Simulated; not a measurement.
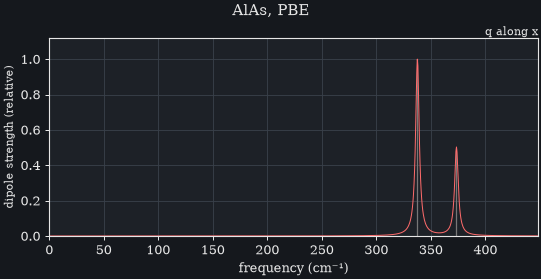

Method: optical phonons of an insulator on the approach to the zone centre along x, y and z with the field of polar modes, imaginary frequencies are negative; plane waves with PAW datasets. Level: PBE, no spin polarisation.

- wave cutoff: 420 eV
- k mesh: 8×8×8
- occupations: fixed
- volume relative to the relaxed cell: 1.02

Starting cell:
```cif
data_structure
_symmetry_space_group_name_H-M 'P 1'
_symmetry_Int_Tables_number 1
_cell_length_a 4.0774
_cell_length_b 4.0774
_cell_length_c 4.0774
_cell_angle_alpha 60.000
_cell_angle_beta 60.000
_cell_angle_gamma 60.000
_cell_volume 47.93
loop_
_atom_site_label
_atom_site_type_symbol
_atom_site_fract_x
_atom_site_fract_y
_atom_site_fract_z
_atom_site_occupancy
Al1 Al 0.00000 0.00000 0.00000 1
As1 As 0.75000 0.75000 0.75000 1
```

Polar optical modes, transverse and longitudinal, approaching the zone centre along x for AlAs, space group F-43m (No. 216). Lines are broadened by Lorentzians of 4 cm⁻¹ full width; the spectrum is scaled to its strongest line.

The transverse (TO, twofold) lines lie at 337.7 and the longitudinal (LO) ones at 373.5 cm⁻¹, the same along x, y and z by the cubic symmetry.

Keep in mind: response not fully shown to be converged on the k mesh.

Time and hardware: the PBE phonon run behind this took 56 s of wall time on one thread of Arm Neoverse V1, with a peak memory of 0.56 GiB. The command was `dft run input.yaml --threads 1 --pin off --max-ram 3072MiB --backend cpu --events-out ev --progress --plain --runs-dir out`. The host was shared, and the program was a development build.
